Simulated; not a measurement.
The input:

```
crystal:
  lattice:
    - [3.7471229991, 0.0, 0.0]
    - [-1.8735614995, 3.2451037083, 0.0]
    - [0.0, 0.0, 28.8326179134]
  atoms:
    - { symbol: Sb, position: [0.3333333333, 0.6666666667, 0.4736495089] }
    - { symbol: As, position: [0.6666666667, 0.3333333333, 0.5263504911] }
  periodic: [true, true, false]
basis:
  ecutwfc: 420
kpoints:
  mp_grid: { grid: [9, 9, 1] }
  band_path:
    path:
      - [0, 0, 0]
      - [0.5, 0, 0]
      - [0.3333333333333, 0.3333333333333, 0]
      - [0, 0, 0]
    npoints: 8
hamiltonian:
  xc: pbe
  dispersion: d3bj
scf:
  occupations: { method: gaussian, width: 0.02 }
output:
  forces: true
  stress: true
  eigenvalues: true
  write_density: true
  write_potential: true
  elf: true
  volumetric_format: npy
relax:
  adjacent_minimum: "off"
  f_tol: 0.01
  max_steps: 40
```

Run as:
```bash
dft run input.yaml --threads 1 --pin off --max-ram 3072MiB --backend cpu --events-out ev --progress --plain --runs-dir out
```

What will the band structure look like? The path is Γ–M–K–Γ.

The material is gapped. The gap along this path is 1.18 eV and indirect, from the valence-band top at Γ to the conduction-band bottom between Γ and M; the smallest direct gap is 1.95 eV, at Γ. Two bands meet at the valence-band top at Γ: it is doubly degenerate (spin aside). The top valence band spans 2.0 eV and the lowest conduction band 1.5 eV. The direct gaps are 1.95 eV at Γ, 3.40 eV at M and 3.29 eV at K.

Spin-orbit coupling is left out, which matters for Sb.

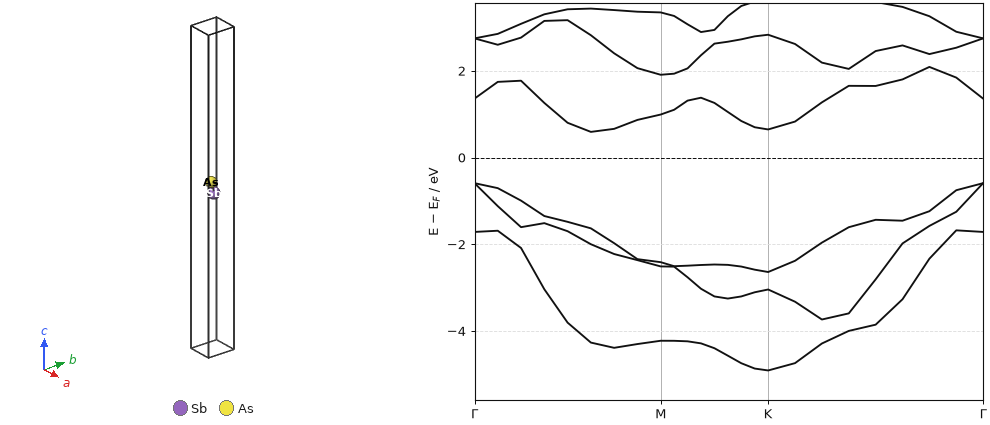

Band structure, beside the structure. Energies are counted from the Fermi level.

Time and hardware: the PBE+D3(BJ) relaxation behind this (2 atoms in its input) took 35 s (wall time) on one thread (processor not recorded). The program was a development build.
